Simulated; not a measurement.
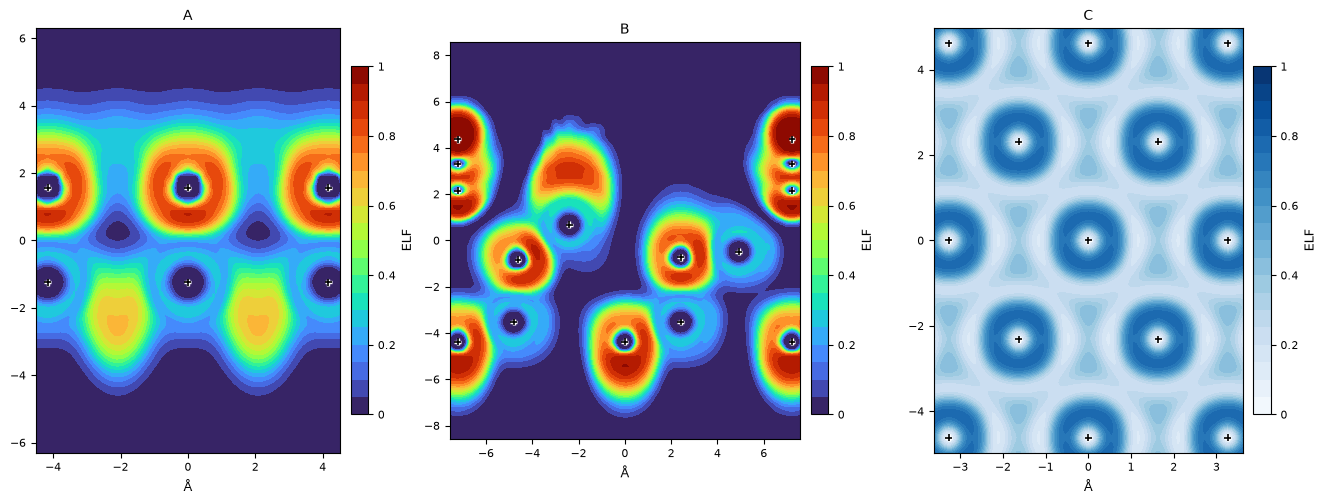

The electron localisation function of 3 systems, each on a plane through atoms (crosses mark nuclei in the plane).

Method: DFT PBE+D3(BJ), scalar-relativistic, plane waves, PAW.

System 1: Nb, the (101̄) plane of the conventional cell. Space group Im-3m; computed without spin polarisation.

```yaml
crystal:
  lattice:
    - [3.26674, 0.00000, 0.00000]
    - [0.00000, 3.26674, 0.00000]
    - [0.00000, 0.00000, 3.26674]
  atoms:
    - { symbol: Nb, position: [0.00000, 0.00000, 0.00000] }
    - { symbol: Nb, position: [0.50000, 0.50000, 0.50000] }
```

System 2: InP (slab), the (100) plane of the calculation cell, a cut from vacuum to vacuum. Relaxed with some atoms held in place (force components of up to 0.4 eV/Å remain on those).

System 3: In$_{8}$P$_{8}$HCN (slab), the (110) plane of the calculation cell, a cut from vacuum to vacuum. 

Which map belongs to which system?

Answer. Panel A is system 2, InP: the plane holds In and P. In–P (2.81 Å): the ELF peaks at about 0.90 in the valence shell of P, 0.8 Å from its nucleus, and drops to about 0.20 between the two atoms. Panel B is system 3, In$_{8}$P$_{8}$HCN: the plane holds P, In, C, N and H. C–H (1.07 Å): the ELF climbs to about 1 towards the hydrogen, as it does in any bond to H (an ordinary covalent bond to hydrogen). Panel C is system 1, Nb: the plane holds Nb. Nb–Nb (2.83 Å): the ELF is about 0.25 at the midpoint; no shared electron pair shows on this line.

Wall time of the runs: PBE+D3(BJ) cell relaxation, 1.7 s on 4 threads of Intel Xeon 6975P-C (Granite Rapids); PBE+D3(BJ) relaxation (2 runs, 16 to 19 atoms), 24 s to 1.8 min each on 4 threads of Arm Neoverse V1. Launch command of the longest: `dft run input.yaml --threads 4 --pin off --max-ram 12288MiB --backend cpu --events-out ev --progress --plain --runs-dir out`. The times give a sense of scale, and aren't a controlled comparison. The hosts were shared, and the program was a development build.
